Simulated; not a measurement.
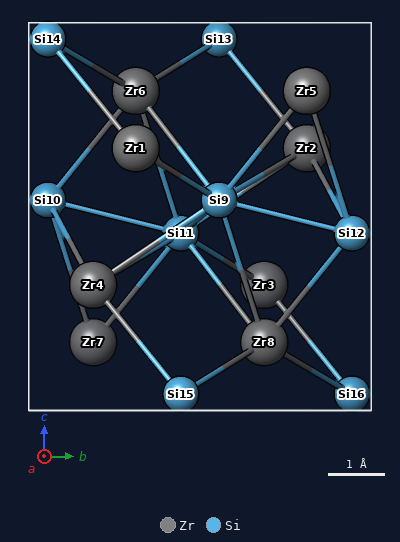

*The input geometry (ball-and-stick view of the cell of the calculation, along the a axis; atoms are numbered from 1 in the order of the input).*

Near neighbours in the crystal (not all of them lie inside the picture): Zr has 7 Si at 2.74 to 2.93 Å; Si has 2 Si at 2.48 Å and 7 Zr at 2.74 to 2.93 Å.

## Geometry relaxation of ZrSi

ZrSi (Pnma, 16 atoms in the cell), computed with DFT PBE, scalar-relativistic, plane waves, PAW, no spin polarisation.

The structure derives from a Materials Project entry. It belongs to a series of runs on one base structure; here: 8 of 8 Ti sites taken by Zr, cell and atoms relaxed. Figures and captions count atoms from 1; the log counts them from 0 in places.

What the program printed
```
Engine: dft, x86_64-unknown-linux-gnu
Pseudopotentials: kind: paw
Pseudopotential: Zr, paw, valence charge 12, recommended cutoff 420 eV (normal), Zr.paw
Pseudopotential: Si, paw, valence charge 4, recommended cutoff 420 eV (normal), Si.paw
Functional definition: PBE
  parameter kappa = 0.804
  parameter beta = 0.06672455060314922
  exchange = pbe_x(kappa = kappa, mu = beta*pi^2/3)
  correlation = pbe_c(beta = beta)
Crystal: 16 atoms, lattice volume = 284.041 Å³
Basis set: ecut = 420 eV, 5491 PW (Γ), exchange–correlation on 90×90×96 points (8 copies of the dense FFT grid, shifted against one another)
Bands: 80, of which v1, the nominal top of the filled ones, is band 64 counted from 1 (63 counted from 0)
Symmetry: 16 space group operations
Space group: Pnma (ITA 62), of the structure as read, at distance tolerance 6.6e-5 Å
k-points: 52 of 216
Non-local potential: Zr, projectors of the file, l = 0: 3, l = 1: 2, l = 2: 2, l = 3: 2
Non-local potential: Si, projectors of the file, l = 0: 2, l = 1: 2, l = 2: 2
PAW form: soft (Blöchl's): semilocal exchange-correlation on the pseudo side does not see the compensation charge
PAW one-centre angular grid: Zr, 590 points (default); XC on 64 Gauss nodes
PAW one-centre angular grid: Si, 110 points (default); XC on 64 Gauss nodes
Initial density: superposition of atomic densities (neutral atoms: chi_scale 0, normalization atom), corrected by the library's trained network
Initial wavefunctions: pseudopotential atomic-orbital guess
Functional: x = pbe(κ = 0.804, μ = 0.2195149727645171), c = pbe(β = 0.06672455060314922)
SCF iter   1: F=—  HF=-38572.316956 eV  |F-HF|=—  |Δ(HF+E_count)|=         —  Δρ=3.02e-3  dr2=3.42e-2  ethr=1.77e-3  ⟨swp⟩=6.1  Hψ=17595  notcnv=0
preconditioner: auto → Kerker (q_TF=auto, 2.389 Å⁻¹)  [metal: Δε(μ)=0.057 eV  Ē_g=5.742 eV  σ=0.100 eV  W_gap=0.31  n_scr=66 (ndim 8)  ℏωp=17.6 eV  f_vac=0.000  D(μ)=3.94/eV (n_scr^D=20)]
SCF iter   2: F=—  HF=-38572.310438 eV  |F-HF|=—  |Δ(HF+E_count)|=   6.52e-3  Δρ=1.68e-3  dr2=9.85e-3  ethr=2.67e-5  ⟨swp⟩=2.2  Hψ=6531  notcnv=0
SCF iter   3: F=—  HF=-38572.308785 eV  |F-HF|=—  |Δ(HF+E_count)|=   1.65e-3  Δρ=2.92e-4  dr2=3.31e-4  ethr=7.70e-6  ⟨swp⟩=2.0  Hψ=5285  notcnv=0
SCF iter   4: F=—  HF=-38572.308716 eV  |F-HF|=—  |Δ(HF+E_count)|=   6.92e-5  Δρ=5.92e-5  dr2=9.04e-6  ethr=2.59e-7  ⟨swp⟩=2.0  Hψ=6517  notcnv=0
SCF iter   5: F=—  HF=-38572.308736 eV  |F-HF|=—  |Δ(HF+E_count)|=   2.03e-5  Δρ=1.33e-5  dr2=5.56e-7  ethr=7.06e-9  ⟨swp⟩=2.0  Hψ=5187  notcnv=0
SCF iter   6: F=-38572.308736 eV  HF=-38572.308736 eV  |F-HF|=1.01e-8  |Δ(HF+E_count)|=   4.74e-8  Δρ=2.60e-6  dr2=2.09e-8  ethr=7.81e-11  ⟨swp⟩=9.7  Hψ=17108  notcnv=0
SCF 1 converged in 6 iterations: F = -38572.308736 eV  dr2 = 2.09e-8
  greatest PAW one-centre occupation: 0.996 electrons in one spin orbital (limit 2), on the Zr atom at site 7 (counted from 0), in its partial waves of l = 0
relax step   1: F+E_penalty+E_count = -38572.30873639 eV  Δ(F+E_penalty+E_count) = +0.000e0 eV  max|allowed force component| = 9.973e-3 eV/Å  Δτ_max = 0.0000 Å  P = +0.002 GPa  Ω = 284.041 Å³  (6 SCF iters, dr2 threshold 1.00e-7 eV, accepted)
Initial density: handed on by an earlier stage of this run
Initial wavefunctions: pseudopotential atomic-orbital guess (no wavefunctions were taken with the density)
iter 1 solved again at ethr=1.51e-7 eV; its pass at ethr=3.10e-3 eV (dr2=1.94e-4 eV) is discarded
SCF iter   1: F=—  HF=-38572.308721 eV  |F-HF|=—  |Δ(HF+E_count)|=         —  Δρ=2.89e-6  dr2=2.07e-8  ethr=1.51e-7  ⟨swp⟩=3.1  Hψ=29591  notcnv=0
eigensolver tolerance schedule: the retry pair's looser diagonalisation over-reported the residual by 9374.11 of it (diagonalisation noise at 0.85 of the residual, at the tolerance the schedule requests for it); recorded, not acted on — ethr = c·dr2/N_el stays at c = 1.0e-1
preconditioner: auto → Kerker (q_TF=auto, 2.389 Å⁻¹)  [metal: Δε(μ)=0.048 eV  Ē_g=5.755 eV  σ=0.100 eV  W_gap=0.27  n_scr=66 (ndim 8)  ℏωp=17.6 eV  f_vac=0.000  D(μ)=3.98/eV (n_scr^D=20)]
SCF iter   2: F=—  HF=-38572.308736 eV  |F-HF|=—  |Δ(HF+E_count)|=   1.49e-5  Δρ=1.62e-6  dr2=9.88e-9  ethr=1.62e-11  ⟨swp⟩=2.9  Hψ=7877  notcnv=0
SCF iter   3: F=-38572.308736 eV  HF=-38572.308736 eV  |F-HF|=5.97e-10  |Δ(HF+E_count)|=   1.38e-9  Δρ=6.02e-7  dr2=1.33e-9  ethr=1.13e-12  ⟨swp⟩=5.7  Hψ=16436  notcnv=0
SCF 2 converged in 3 iterations: F = -38572.308736 eV  dr2 = 1.33e-9
relax step   2: F+E_penalty+E_count = -38572.30873639 eV  Δ(F+E_penalty+E_count) = -6.003e-9 eV  max|allowed force component| = 9.998e-3 eV/Å  Δτ_max = 0.0000 Å  P = +0.002 GPa  Ω = 284.041 Å³  stress off target by 4.44e-3 GPa  SCF on the basis re-selected at this cell (its energy is not comparable with the rows above)  (3 SCF iters)
basis re-selected at this cell: Δ(F+E_penalty+E_count) = -6.003e-9 eV, ΔP = +0.000 GPa vs the last step (what re-selecting the basis moved, of the pressure what is left beyond the Pulay correction that the steps carried, after the strain that the cell walked since its last selection, with what the two solves' SCF thresholds leave and, on support functions, any second-order correction that the steps lacked; it is no measure of the basis error at this ecutwfc). This SCF's stress stands 4.44e-3 GPa from its target on what of the cell is left free (relax.cell.stress_tol is 1.50e-1 GPa) and its largest allowed force component is 1.00e-2 eV/Å (relax.f_tol is 1.50e-2 eV/Å): within both
SCF converged after 3 iterations
Free energy (F): -38572.308736 eV
Harris-Foulkes:  -38572.308736 eV  (|F-HF|=5.97e-10)
Internal energy: -38572.288812 eV  (E = F + TS)
E sigma→0 (E₀):  -38572.298774 eV
Entropy (-TS):   -0.019924 eV (-1.245 meV/atom)
Fermi energy:    13.427514 eV
--- Per-component energies (eV) ---
  E_band       = -599.688472
  E_kinetic    = 3010.245727
  E_local      = -5383.008074  (includes V_loc(G=0)·N_el)
  E_nonlocal   = 841.127093
  E_hartree    = 1758.591369
  E_xc         = -1751.094478
  E_vxc        = -1923.656643  (∫ρ·V_xc dr)
  E_paw        = -27733.766011  (= ΣΔE_a)
  E_vpaw       = -661.579198  (= ΣTr[D̂ρ^β])
  E_aug_tail   = 0.000246  (compensation charges beyond the density's cutoff)
  E_ewald      = -9314.384686
  E_smearing   = -0.019924  (= −TS)
  E_closure    = 0.000000  (closes the sum)
  Σ components = -38572.308736   (vs F -38572.308736, Δ=0.00e0)
--- Forces (eV/Å), atoms counted from 1 ---
  atom   1  Zr    -0.00682311     0.00000000     0.00796153
  atom   2  Zr    -0.00682311    -0.00000000     0.00796153
  atom   3  Zr     0.00682311    -0.00000000    -0.00796153
  atom   4  Zr     0.00682311    -0.00000000    -0.00796153
  atom   5  Zr     0.00682311     0.00000000     0.00796153
  atom   6  Zr     0.00682311    -0.00000000     0.00796153
  atom   7  Zr    -0.00682311    -0.00000000    -0.00796153
  atom   8  Zr    -0.00682311     0.00000000    -0.00796153
  atom   9  Si    -0.00288069    -0.00000000    -0.00999847
  atom  10  Si    -0.00288069    -0.00000000    -0.00999847
  atom  11  Si     0.00288069    -0.00000000     0.00999847
  atom  12  Si     0.00288069    -0.00000000     0.00999847
  atom  13  Si     0.00288069    -0.00000000    -0.00999847
  atom  14  Si     0.00288069    -0.00000000    -0.00999847
  atom  15  Si    -0.00288069    -0.00000000     0.00999847
  atom  16  Si    -0.00288069    -0.00000000     0.00999847
  max |Σ_I F_I| component: 1.39e-17 eV/Å
--- Stress (GPa, compression-positive) ---
        0.004440       0.000000       0.000000
        0.000000       0.002499       0.000000
        0.000000      -0.000000      -0.000987
  P = ⅓ Tr σ = 0.0020 GPa (0.020 kbar)
--- Band table (eV; the first three rows and the last of 52) ---
  k-point 0: bands = ["-35.2680", "-35.2364", "-35.2284", "-35.2284", "-35.2214", "-35.2214", "-35.2177", "-35.2008", "-13.5479", "-13.5479", "-13.5268", "-13.5266", "-13.4896", "-13.4858", "-13.4858", "-13.4259", "-13.4259", "-13.3782", "-13.3721", "-13.3628", "-13.2815", "-13.2539", "-13.2539", "-13.2329", "-13.2329", "-13.2208", "-13.1870", "-13.1818", "-13.1590", "-13.1360", "-13.1360", "-13.1095", "2.1565", "3.5550", "4.8507", "4.8507", "5.2666", "5.2666", "6.7199", "7.3959", "8.4235", "8.4685", "8.4685", "9.5523", "9.5523", "9.6498", "9.7516", "9.8591", "10.8838", "10.8838", "10.9156", "10.9963", "10.9963", "11.1608", "11.2718", "11.5648", "12.6331", "12.6331", "12.6897", "12.8408", "12.8408", "12.9426", "13.1411", "13.1599", "13.3066", "13.3066", "13.7908", "14.0540", "14.1186", "14.1186", "14.1706", "14.4695", "14.5405", "15.0883", "15.1585", "15.5680", "16.1782", "16.1782", "16.3343", "16.5432"]
  k-point 1: bands = ["-35.2664", "-35.2401", "-35.2280", "-35.2280", "-35.2219", "-35.2219", "-35.2150", "-35.2013", "-13.5486", "-13.5486", "-13.5293", "-13.5227", "-13.4942", "-13.4942", "-13.4921", "-13.4112", "-13.4112", "-13.3705", "-13.3678", "-13.3593", "-13.2923", "-13.2649", "-13.2649", "-13.2227", "-13.2227", "-13.2119", "-13.2024", "-13.1727", "-13.1614", "-13.1408", "-13.1408", "-13.1138", "2.2340", "3.4362", "4.8737", "4.8737", "5.2339", "5.2339", "6.7398", "7.3339", "8.4667", "8.5555", "8.5555", "9.5157", "9.5157", "9.5776", "9.9297", "10.0345", "10.8977", "10.8977", "10.9544", "10.9544", "11.0589", "11.1065", "11.1158", "11.4505", "12.3845", "12.3845", "12.5519", "12.5519", "12.7009", "12.7902", "12.9404", "13.5311", "13.5389", "13.6757", "13.6757", "14.0064", "14.0848", "14.2897", "14.5003", "14.5003", "14.9637", "14.9876", "15.6084", "15.6973", "16.1754", "16.1754", "16.1870", "16.4206"]
  k-point 2: bands = ["-35.2620", "-35.2475", "-35.2267", "-35.2267", "-35.2232", "-35.2232", "-35.2102", "-35.2031", "-13.5455", "-13.5455", "-13.5342", "-13.5283", "-13.5136", "-13.5136", "-13.4713", "-13.3946", "-13.3755", "-13.3755", "-13.3554", "-13.3181", "-13.3140", "-13.2928", "-13.2928", "-13.2322", "-13.2006", "-13.2006", "-13.1955", "-13.1685", "-13.1594", "-13.1546", "-13.1546", "-13.1256", "2.4539", "3.1385", "4.9401", "4.9401", "5.1482", "5.1482", "6.8091", "7.1468", "8.7243", "8.7902", "8.7902", "9.3687", "9.3687", "9.4001", "10.1315", "10.6344", "10.7868", "10.9217", "10.9217", "10.9327", "10.9327", "10.9972", "11.1240", "11.3474", "12.0560", "12.0560", "12.1315", "12.1315", "12.5556", "12.7664", "12.7679", "13.2138", "13.7595", "14.0280", "14.0715", "14.0792", "14.3625", "14.3625", "15.1391", "15.1391", "15.2427", "15.3470", "15.7787", "15.8223", "15.8508", "15.9252", "16.0437", "16.0437"]
  k-point 51: bands = ["-35.2426", "-35.2426", "-35.2250", "-35.2250", "-35.2250", "-35.2250", "-35.2188", "-35.2188", "-13.4707", "-13.4707", "-13.4534", "-13.4534", "-13.4529", "-13.4529", "-13.4529", "-13.4529", "-13.3692", "-13.3692", "-13.3692", "-13.3692", "-13.3160", "-13.3160", "-13.2956", "-13.2956", "-13.2219", "-13.2219", "-13.2188", "-13.2188", "-13.2188", "-13.2188", "-13.1516", "-13.1516", "3.1081", "3.1081", "4.8272", "4.8272", "4.8272", "4.8272", "6.4041", "6.4041", "9.7193", "9.7193", "9.7193", "9.7193", "10.1215", "10.1215", "10.2359", "10.2359", "10.4235", "10.4235", "10.6207", "10.6207", "10.6207", "10.6207", "11.0132", "11.0132", "11.7357", "11.7357", "11.7357", "11.7357", "12.3892", "12.3892", "12.7381", "12.7381", "13.9471", "13.9471", "14.5913", "14.5913", "14.9551", "14.9551", "15.6006", "15.6006", "16.0578", "16.0578", "16.0578", "16.0578", "16.3201", "16.3201", "16.5890", "16.5890"]
--- Relaxed structure (1 steps of the walk, 1 accepted, 1 SCFs on fresh bases) ---
  F+E_penalty+E_count = -38572.30873639 eV   max|allowed force component| = 9.998e-3 eV/Å   (the final SCF, on the basis selected at the relaxed cell)
  cell:  # Å, volume = 284.0412 Å³
    - [0.0, 3.8040019443, -5.3216494031]
    - [0.0, 3.8040019443, 5.3216494031]
    - [7.0155919153, 0.0, 0.0]
  atoms:
    - { symbol: Zr, position: [0.9377840912999998, 0.31221590869999993, 0.6761101471000001] }
    - { symbol: Zr, position: [0.4377840912999999, 0.8122159086999998, 0.6761101471000001] }
    - { symbol: Zr, position: [0.06221590869999999, 0.6877840913, 0.32388985290000005] }
    - { symbol: Zr, position: [0.5622159087, 0.1877840913, 0.32388985290000005] }
    - { symbol: Zr, position: [0.9377840912999998, 0.8122159086999999, 0.8238898529] }
    - { symbol: Zr, position: [0.4377840913, 0.3122159087, 0.8238898529] }
    - { symbol: Zr, position: [0.0622159087, 0.1877840913, 0.17611014710000003] }
    - { symbol: Zr, position: [0.5622159086999999, 0.6877840912999998, 0.17611014710000003] }
    - { symbol: Si, position: [0.6941041245999999, 0.5558958753999999, 0.54267396] }
    - { symbol: Si, position: [0.19410412459999998, 0.05589587539999999, 0.54267396] }
    - { symbol: Si, position: [0.3058958754, 0.4441041246, 0.45732604000000004] }
    - { symbol: Si, position: [0.8058958753999999, 0.9441041245999999, 0.45732604000000004] }
    - { symbol: Si, position: [0.1941041246, 0.5558958753999999, 0.9573260400000001] }
    - { symbol: Si, position: [0.6941041245999999, 0.05589587540000002, 0.9573260400000001] }
    - { symbol: Si, position: [0.8058958753999999, 0.4441041245999999, 0.04267396] }
    - { symbol: Si, position: [0.3058958753999999, 0.9441041245999999, 0.04267396] }
```

Trajectory as extended XYZ (Å, eV, eV/Å), 2 frames, from step=1 to step=2
```
16
Lattice="0.0000 3.8040 -5.3216 0.0000 3.8040 5.3216 7.0156 0.0000 0.0000" Properties=species:S:1:pos:R:3:forces:R:3 step=1 energy=-38572.30874 pressure_GPa=0.00
Zr    4.7433    4.7550   -3.3291   -0.0068   0.0000   0.0079
Zr    4.7433    4.7550    1.9926   -0.0068   0.0000   0.0079
Zr    2.2723    2.8530    3.3291    0.0068   0.0000  -0.0079
Zr    2.2723    2.8530   -1.9926    0.0068   0.0000  -0.0079
Zr    5.7801    6.6570   -0.6682    0.0068   0.0000   0.0079
Zr    5.7801    2.8530   -0.6682    0.0068   0.0000   0.0079
Zr    1.2355    0.9510    0.6682   -0.0068   0.0000  -0.0079
Zr    1.2355    4.7550    0.6682   -0.0068   0.0000  -0.0079
Si    3.8072    4.7550   -0.7355   -0.0029   0.0000  -0.0100
Si    3.8072    0.9510   -0.7355   -0.0029   0.0000  -0.0100
Si    3.2084    2.8530    0.7355    0.0029   0.0000   0.0100
Si    3.2084    6.6570    0.7355    0.0029   0.0000   0.0100
Si    6.7162    2.8530    1.9253    0.0029   0.0000  -0.0100
Si    6.7162    2.8530   -3.3963    0.0029   0.0000  -0.0100
Si    0.2994    4.7550   -1.9253   -0.0029   0.0000   0.0100
Si    0.2994    4.7550    3.3963   -0.0029   0.0000   0.0100
16
Lattice="0.0000 3.8040 -5.3216 0.0000 3.8040 5.3216 7.0156 0.0000 0.0000" Properties=species:S:1:pos:R:3:forces:R:3 step=2 energy=-38572.30874 pressure_GPa=0.00
Zr    4.7433    4.7550   -3.3291   -0.0068   0.0000   0.0080
Zr    4.7433    4.7550    1.9926   -0.0068   0.0000   0.0080
Zr    2.2723    2.8530    3.3291    0.0068   0.0000  -0.0080
Zr    2.2723    2.8530   -1.9926    0.0068   0.0000  -0.0080
Zr    5.7801    6.6570   -0.6682    0.0068   0.0000   0.0080
Zr    5.7801    2.8530   -0.6682    0.0068   0.0000   0.0080
Zr    1.2355    0.9510    0.6682   -0.0068   0.0000  -0.0080
Zr    1.2355    4.7550    0.6682   -0.0068   0.0000  -0.0080
Si    3.8072    4.7550   -0.7355   -0.0029   0.0000  -0.0100
Si    3.8072    0.9510   -0.7355   -0.0029   0.0000  -0.0100
Si    3.2084    2.8530    0.7355    0.0029   0.0000   0.0100
Si    3.2084    6.6570    0.7355    0.0029   0.0000   0.0100
Si    6.7162    2.8530    1.9253    0.0029   0.0000  -0.0100
Si    6.7162    2.8530   -3.3963    0.0029   0.0000  -0.0100
Si    0.2994    4.7550   -1.9253   -0.0029   0.0000   0.0100
Si    0.2994    4.7550    3.3963   -0.0029   0.0000   0.0100
```

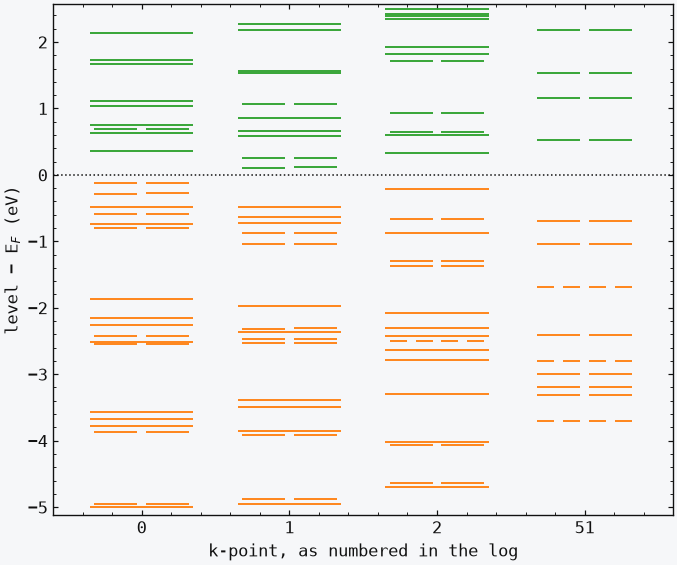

*Kohn–Sham levels near the Fermi level (dotted) at the few k-points that the log prints; levels within 0.02 eV of each other stand side by side.*

The system is metallic on the full mesh.

The run was set up as follows.

The input
```yaml
crystal:
  lattice:
    - [0.0, 3.8040019443, -5.3216494031]
    - [0.0, 3.8040019443, 5.3216494031]
    - [7.0155919153, 0.0, 0.0]
  atoms:
    - { symbol: Zr, position: [0.9377840913, 0.3122159087, 0.6761101471] }
    - { symbol: Zr, position: [0.4377840913, 0.8122159087, 0.6761101471] }
    - { symbol: Zr, position: [0.0622159087, 0.6877840913, 0.3238898529] }
    - { symbol: Zr, position: [0.5622159087, 0.1877840913, 0.3238898529] }
    - { symbol: Zr, position: [0.9377840913, 0.8122159087, 0.8238898529] }
    - { symbol: Zr, position: [0.4377840913, 0.3122159087, 0.8238898529] }
    - { symbol: Zr, position: [0.0622159087, 0.1877840913, 0.1761101471] }
    - { symbol: Zr, position: [0.5622159087, 0.6877840913, 0.1761101471] }
    - { symbol: Si, position: [0.6941041246, 0.5558958754, 0.54267396] }
    - { symbol: Si, position: [0.1941041246, 0.0558958754, 0.54267396] }
    - { symbol: Si, position: [0.3058958754, 0.4441041246, 0.45732604] }
    - { symbol: Si, position: [0.8058958754, 0.9441041246, 0.45732604] }
    - { symbol: Si, position: [0.1941041246, 0.5558958754, 0.95732604] }
    - { symbol: Si, position: [0.6941041246, 0.0558958754, 0.95732604] }
    - { symbol: Si, position: [0.8058958754, 0.4441041246, 0.04267396] }
    - { symbol: Si, position: [0.3058958754, 0.9441041246, 0.04267396] }
basis:
  ecutwfc: 420
kpoints:
  mp_grid: { grid: [6, 6, 6] }
hamiltonian:
  xc: pbe
scf:
  occupations: { method: gaussian, width: 0.1 }
output:
  forces: true
  stress: true
  eigenvalues: true
relax:
  adjacent_minimum: "off"
  f_tol: 0.015
  max_steps: 60
  cell: { stress_tol: 0.15 }
```

Command:
```bash
dft run input.yaml --threads 2 --pin off --max-ram 5120MiB --backend cpu --events-out ev --progress --plain --runs-dir out
```

Key numbers

```tsv
quantity	value
outcome	converged
space group (tolerance 0.01 Å)	Pnma (62)
electrons treated	128
free energy	−38572.3087 eV
Fermi energy	13.428 eV
gap on the k-point mesh	none (metallic)
pressure	0.00 GPa
final volume	284.04 Å³
largest force (length of the vector) at the end	0.010 eV/Å
final cell	a = 6.541 Å, b = 6.541 Å, c = 7.016 Å, α = 90.00°, β = 90.00°, γ = 108.88°
hardware	2 threads of AMD EPYC (Zen 3), 64 GiB of memory available, shared host
wall time	1.8 min (CPU time 3.6 min)
peak memory	1.2 GiB
```
